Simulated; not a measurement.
# Run report: BN, single-point calculation (part 1 of 2)

- system: BN (P1, 48 atoms in the cell)
- method: DFT PBE, scalar-relativistic, plane waves, PAW, no spin polarisation

The structure derives from a Materials Project entry.

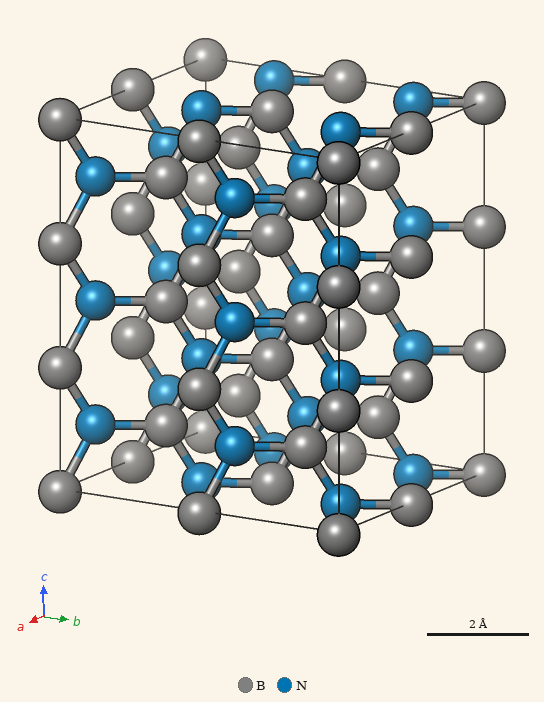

Figure 1. The structure as given in the input (ball-and-stick view of the cell of the calculation, seen slightly off an axis). Near neighbours in the crystal (not all of them lie inside the picture): B has 3 N at 1.40 to 1.52 Å; N has 3 B at 1.40 to 1.52 Å.

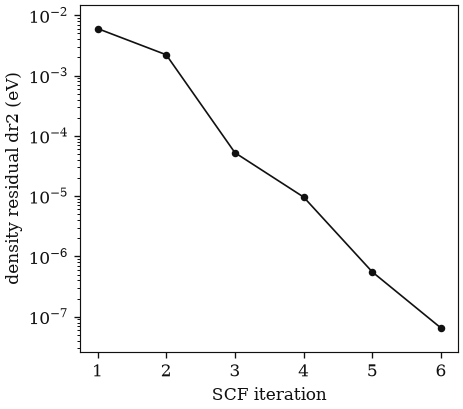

Figure 2. Convergence of the self-consistent field: density residual dr2 against the SCF iteration. The residual falls at every step.

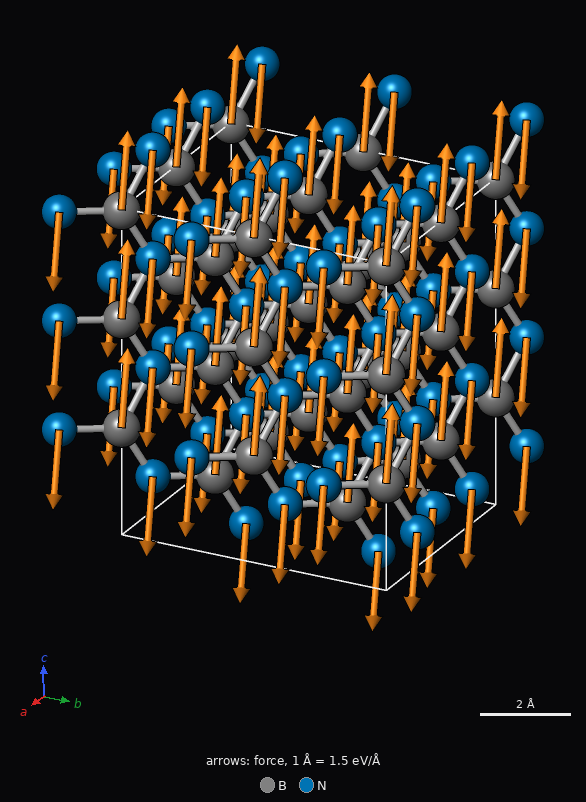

Figure 3. Forces on the atoms as orange arrows (ball-and-stick view of the cell of the calculation, seen slightly off an axis; bonded neighbours outside the cell are drawn too). The largest act on all 24 N atoms (2.73 eV/Å); all 24 B atoms (2.73 eV/Å). Atoms are counted from 1 in the order of the input and aren't labelled in the picture. The geometry is not a stationary point of this energy.

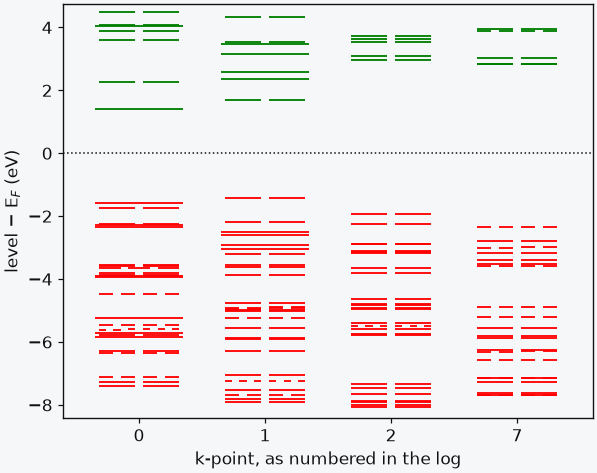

Figure 4. Kohn–Sham levels near the Fermi level (dotted) at the few k-points that the log prints; levels within 0.02 eV of each other stand side by side. Among these points the highest filled and lowest empty levels are 2.82 eV apart, which is the gap on the mesh.

The input and output of the run follow.

## The input
```yaml
crystal:
  lattice:
    - [-3.754752, 2.176231, 6.04508]
    - [3.754752, -2.176231, 6.04508]
    - [3.78399, 6.528693, 0.0]
  atoms:
    - { symbol: B, position: [0.001415, 0.999488, 0.326889] }
    - { symbol: B, position: [0.501416, 0.999488, 0.326889] }
    - { symbol: B, position: [0.001415, 0.499488, 0.326889] }
    - { symbol: B, position: [0.001416, 0.999488, 0.660223] }
    - { symbol: B, position: [0.251416, 0.249487, 0.493556] }
    - { symbol: B, position: [0.501416, 0.499488, 0.326889] }
    - { symbol: B, position: [0.501416, 0.999488, 0.660223] }
    - { symbol: B, position: [0.751416, 0.249488, 0.493556] }
    - { symbol: B, position: [0.001415, 0.499488, 0.660223] }
    - { symbol: B, position: [0.251416, 0.749488, 0.493556] }
    - { symbol: B, position: [0.001415, 0.999488, 0.993556] }
    - { symbol: B, position: [0.251415, 0.249488, 0.826889] }
    - { symbol: B, position: [0.501416, 0.499488, 0.660223] }
    - { symbol: B, position: [0.751416, 0.749488, 0.493556] }
    - { symbol: B, position: [0.501416, 0.999488, 0.993556] }
    - { symbol: B, position: [0.751416, 0.249488, 0.826889] }
    - { symbol: B, position: [0.001415, 0.499488, 0.993556] }
    - { symbol: B, position: [0.251416, 0.749488, 0.826889] }
    - { symbol: B, position: [0.251415, 0.249488, 0.160223] }
    - { symbol: B, position: [0.501416, 0.499488, 0.993556] }
    - { symbol: B, position: [0.751416, 0.749488, 0.826889] }
    - { symbol: B, position: [0.751416, 0.249488, 0.160223] }
    - { symbol: B, position: [0.251416, 0.749488, 0.160223] }
    - { symbol: B, position: [0.751416, 0.749488, 0.160223] }
    - { symbol: "N", position: [0.162219, 0.33028, 0.002649] }
    - { symbol: "N", position: [0.66222, 0.33028, 0.002649] }
    - { symbol: "N", position: [0.162219, 0.83028, 0.002649] }
    - { symbol: "N", position: [0.162219, 0.33028, 0.335982] }
    - { symbol: "N", position: [0.412219, 0.58028, 0.169315] }
    - { symbol: "N", position: [0.66222, 0.83028, 0.002649] }
    - { symbol: "N", position: [0.66222, 0.33028, 0.335982] }
    - { symbol: "N", position: [0.91222, 0.58028, 0.169315] }
    - { symbol: "N", position: [0.16222, 0.83028, 0.335982] }
    - { symbol: "N", position: [0.41222, 0.08028, 0.169315] }
    - { symbol: "N", position: [0.16222, 0.33028, 0.669315] }
    - { symbol: "N", position: [0.41222, 0.58028, 0.502649] }
    - { symbol: "N", position: [0.66222, 0.83028, 0.335982] }
    - { symbol: "N", position: [0.91222, 0.08028, 0.169315] }
    - { symbol: "N", position: [0.66222, 0.33028, 0.669315] }
    - { symbol: "N", position: [0.91222, 0.58028, 0.502649] }
    - { symbol: "N", position: [0.16222, 0.83028, 0.669315] }
    - { symbol: "N", position: [0.41222, 0.08028, 0.502649] }
    - { symbol: "N", position: [0.41222, 0.58028, 0.835982] }
    - { symbol: "N", position: [0.66222, 0.83028, 0.669315] }
    - { symbol: "N", position: [0.91222, 0.08028, 0.502649] }
    - { symbol: "N", position: [0.91222, 0.58028, 0.835982] }
    - { symbol: "N", position: [0.41222, 0.08028, 0.835982] }
    - { symbol: "N", position: [0.91222, 0.08028, 0.835982] }
basis:
  ecutwfc: 420
  fft_grid_basis: typed
kpoints:
  mp_grid: { grid: [2, 2, 2] }
hamiltonian:
  xc: pbe
  pseudopotentials: { kind: paw }
scf:
  occupations: { method: gaussian, width: 0.05 }
output:
  forces: true
  stress: false
  eigenvalues: true
  bader: false
  write_density: true
  volumetric_format: npy
```

Command:
```bash
dft run input.yaml --threads 4 --pin off --max-ram 10240MiB --backend cpu --events-out ev --progress --plain --runs-dir out
```

## Output
```
Warning: the atoms were moved onto the symmetric positions of the space group found under crystal.symmetry.tolerance 1.0e-5 (fractional; no operation is sought that the atoms, as they stand in a round, miss by more than twice it, and no atom is moved by as much as it), and the run uses the moved positions. Before a round's move an operation carried an atom to 9.04e-6 Å from where it should land, the largest such distance. Atom 4 (counting from 0) moved farthest, by 6.76e-6 Å; the longest move in fractions of the cell, of whichever atom, is 0.10 of the tolerance, in 1 round. To run the atoms as typed, lower crystal.symmetry.tolerance until the operations that they miss are no longer found, or set crystal.symmetry.detect: false (a key that needs symmetry detection or time reversal refuses this as the deck is read). The positions used, in the order of the run's atom list: position: [0.0014157083333332621, 0.9994879583333334, 0.32688933333333337]; position: [0.5014157083333333, 0.9994879583333334, 0.32688933333333337]; position: [0.0014157083333332621, 0.4994879583333333, 0.32688933333333337]; position: [0.0014157083333332621, 0.9994879583333334, 0.6602226666666666]; position: [0.25141570833333327, 0.2494879583333333, 0.493556]; position: [0.5014157083333333, 0.4994879583333333, 0.32688933333333337]; position: [0.5014157083333333, 0.9994879583333334, 0.6602226666666666]; position: [0.7514157083333334, 0.2494879583333333, 0.493556]; position: [0.0014157083333332621, 0.4994879583333333, 0.6602226666666666]; position: [0.25141570833333327, 0.7494879583333333, 0.493556]; position: [0.0014157083333332621, 0.9994879583333334, 0.993556]; position: [0.25141570833333327, 0.2494879583333333, 0.8268893333333334]; position: [0.5014157083333333, 0.4994879583333333, 0.6602226666666666]; position: [0.7514157083333334, 0.7494879583333333, 0.493556]; position: [0.5014157083333333, 0.9994879583333334, 0.993556]; position: [0.7514157083333334, 0.2494879583333333, 0.8268893333333334]; position: [0.001415708333333268, 0.4994879583333333, 0.993556]; position: [0.25141570833333327, 0.7494879583333333, 0.8268893333333334]; position: [0.25141570833333327, 0.2494879583333333, 0.16022266666666665]; position: [0.5014157083333333, 0.4994879583333333, 0.993556]; position: [0.7514157083333334, 0.7494879583333333, 0.8268893333333334]; position: [0.7514157083333334, 0.2494879583333333, 0.16022266666666665]; position: [0.25141570833333327, 0.7494879583333333, 0.16022266666666665]; position: [0.7514157083333334, 0.7494879583333333, 0.16022266666666665]; position: [0.16221983333333337, 0.33028, 0.0026486666666666325]; position: [0.6622198333333333, 0.33028, 0.0026486666666666325]; position: [0.16221983333333337, 0.83028, 0.0026486666666666325]; position: [0.16221983333333337, 0.33028, 0.335982]; position: [0.4122198333333334, 0.58028, 0.16931533333333335]; position: [0.6622198333333333, 0.83028, 0.0026486666666666325]; position: [0.6622198333333333, 0.33028, 0.335982]; position: [0.9122198333333333, 0.58028, 0.16931533333333335]; position: [0.16221983333333337, 0.83028, 0.335982]; position: [0.4122198333333334, 0.08028, 0.16931533333333335]; position: [0.16221983333333337, 0.33028, 0.6693153333333334]; position: [0.4122198333333334, 0.58028, 0.5026486666666666]; position: [0.6622198333333333, 0.83028, 0.335982]; position: [0.9122198333333333, 0.08028, 0.16931533333333335]; position: [0.6622198333333333, 0.33028, 0.6693153333333334]; position: [0.9122198333333333, 0.58028, 0.5026486666666666]; position: [0.16221983333333337, 0.83028, 0.6693153333333334]; position: [0.4122198333333334, 0.08028, 0.5026486666666666]; position: [0.4122198333333334, 0.58028, 0.835982]; position: [0.6622198333333333, 0.83028, 0.6693153333333334]; position: [0.9122198333333333, 0.08028, 0.5026486666666666]; position: [0.9122198333333333, 0.58028, 0.835982]; position: [0.4122198333333334, 0.08028, 0.835982]; position: [0.9122198333333333, 0.08028, 0.835982];
Engine: dft, aarch64-unknown-linux-gnu
Pseudopotentials: kind: paw
Pseudopotential: B, paw, valence charge 3, recommended cutoff 420 eV (normal), B.paw
Pseudopotential: N, paw, valence charge 5, recommended cutoff 420 eV (normal), N.paw
Functional definition: PBE
  parameter kappa = 0.804
  parameter beta = 0.06672455060314922
  exchange = pbe_x(kappa = kappa, mu = beta*pi^2/3)
  correlation = pbe_c(beta = beta)
Crystal: 48 atoms, lattice volume = 395.934 Å³
Basis set: ecut = 420 eV, 7771 PW (Γ), exchange–correlation on 100×100×108 points (8 copies of the dense FFT grid, shifted against one another)
Bands: 144, of which v1, the nominal top of the filled ones, is band 96 counted from 1 (95 counted from 0)
Symmetry: 24 space group operations
Space group: P1 (ITA 1), of the structure as read, at distance tolerance 7.3e-5 Å
k-points: 8
Non-local potential: B, projectors of the file, l = 0: 2, l = 1: 2, l = 2: 1
Non-local potential: N, projectors of the file, l = 0: 2, l = 1: 2, l = 2: 1
PAW form: soft (Blöchl's): semilocal exchange-correlation on the pseudo side does not see the compensation charge
PAW one-centre angular grid: B, 110 points (default); XC on 64 Gauss nodes
PAW one-centre angular grid: N, 110 points (default); XC on 64 Gauss nodes
Initial density: superposition of atomic densities (neutral atoms: chi_scale 0, normalization atom), corrected by the library's trained network
Initial wavefunctions: pseudopotential atomic-orbital guess
Functional: x = pbe(κ = 0.804, μ = 0.2195149727645171), c = pbe(β = 0.06672455060314922)
```

Time and hardware: a run of the calculation behind this (48 atoms in its input) needed 11 s (wall time) on 4 threads of Arm Neoverse N1, with a peak memory of 1.5 GiB. The host was shared with other jobs. The program was a development build.
